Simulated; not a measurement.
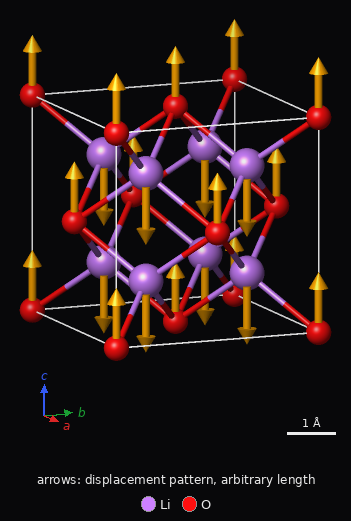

Normal modes of solid Li2O, space group Fm-3m (No. 225), at the zone centre. The optical levels lie at 444 (×3), 535 (×3) cm⁻¹. One mode is drawn. Displacements are drawn as orange arrows; their common scale and sign are arbitrary. A ball-and-stick model of the conventional cell (4 times the calculation's cell), seen slightly off an axis. Lengths and directions refer to the drawn axes.

The calculation used an electronic-structure code, DFT PBEsol, scalar-relativistic, plane waves, PAW. (plane-wave cutoff 420 eV; k-point mesh 8 × 8 × 8; occupations fixed; no spin polarisation)

Frequencies are those without the non-analytic (LO–TO) term.

Question: To which level does it belong?

Answer: The level at 444 cm⁻¹. This is the T₁u mode (triply degenerate; one member of the set is drawn), the lowest optical level, infrared-active by symmetry. The Li sublattice moves against the O sublattice, along c; the kinetic energy is shared as Li 54 %, O 46 %. Its infrared intensity is 30 (D/Å)²/amu for the set. The value is the transverse one; the longitudinal partner lies at 706 cm⁻¹.

Timing: the PBEsol phonon run behind this needed 9.7 s of wall time on one thread of Arm Neoverse V1, with a peak memory of 0.37 GiB. The command was `dft run input.yaml --threads 1 --pin off --max-ram 4096MiB --backend cpu --events-out ev --progress --plain --runs-dir out`. The host was shared, and the program was a development build.
